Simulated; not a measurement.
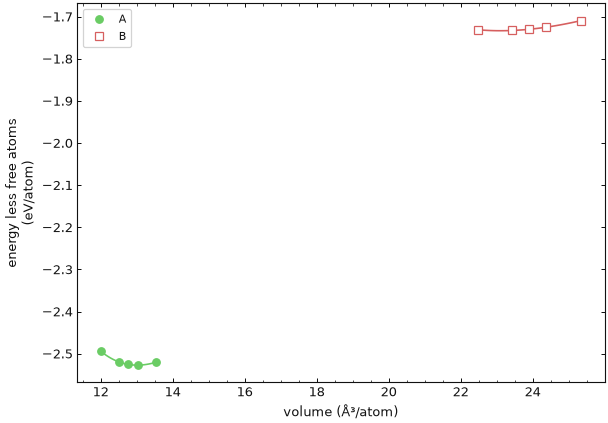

The figure compares two calculations of the energy less free atoms against volume, each curve from its own zero. The first is for ZnCu, space group Pm-3m (No. 221).

The cell holds 2 atoms.

How it was computed, with an electronic-structure code: periodic Kohn-Sham DFT of a crystal at fixed atoms, scaled to the stated factor times the given cell; pressure positive in compression, energy less spherical unpolarised free atoms. Level: PBE.

- method: all-electron LAPW
- relativity: scalar
- k mesh: 14×14×14
- occupations: Fermi–Dirac
- smearing width: 0.08 eV
- basis error target: 0.25 (meV/atom)
- nucleus: Gaussian

In the second, Cu is replaced by Yb on all its sites, which gives YbZn in the same structure. The second calculation uses k mesh 10×10×10 and smearing width 0.03 eV.

Which of A and B is the second calculation, and what did the change do?

Answer. B. The equilibrium volume rises from 13.01 to 23.10 Å³/atom (+78 %) and the bulk modulus falls from 115 to 42 GPa (−63 %).

For YbZn, limits of the calculation: no spin-orbit coupling on heavy atoms; open f shell, the state may not be the lowest.

V0 and the bulk modulus come from third-order Birch–Murnaghan fits.

Time and hardware: 10 timed runs behind this (inputs of 2 atoms) took 17 to 43 s of wall time each (median 25 s), on one thread (processor not recorded). The program was a development build.
